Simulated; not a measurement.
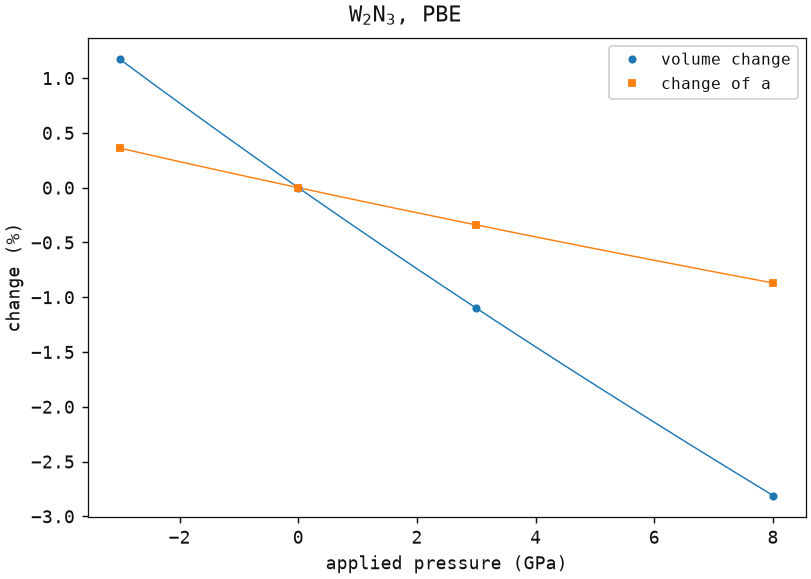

The figure shows the volume change and change of a against applied pressure for W₂N₃, space group Cm (No. 8).

Cell as given: a = 4.997 Å, b = 4.997 Å, c = 5.366 Å, α = 99.10°, β = 99.10°, γ = 119.68°; 10 atoms.

How it was computed, with an electronic-structure code: volume, enthalpy and cell of a crystal along a series of hydrostatic pressures at zero temperature, keeping its symmetry; changes are against the given cell; the k mesh follows the cell and the gap; plane waves with PAW datasets, Γ-centred k mesh. Level: PBE, no spin polarisation.

- wave cutoff: 420 eV
- occupations: Gaussian
- k mesh at zero pressure: 8×8×8
- smearing width at zero pressure: 0.1 eV

The change of b equals the change of a.

> How does the volume change vary with applied pressure?

It falls from 1.17 % at applied pressure −3 GPa to −2.81 % at 8 GPa.

> How does the change of a vary with applied pressure?

It falls from 0.36 % at applied pressure −3 GPa to −0.87 % at 8 GPa.

The computed values:

| applied pressure (GPa) | volume change (%) | change of a (%) |
| --- | --- | --- |
| −3 | 1.17 | 0.36 |
| 0 | 0.00 | 0.00 |
| 3 | −1.10 | −0.34 |
| 8 | −2.81 | −0.87 |

Timing: 4 timed runs behind this (inputs of 10 atoms) took 4.8 to 8 min of wall time each, on 2 threads of Arm Neoverse V1 or Arm Neoverse V2. Of these: PBE cell relaxation, 7.6 min. Launch command: `dft run input.yaml --threads 2 --pin off --max-ram 5120MiB --backend cpu --events-out ev --progress --plain --runs-dir out`. The hosts were shared, so the times are rough. The program was a development build.
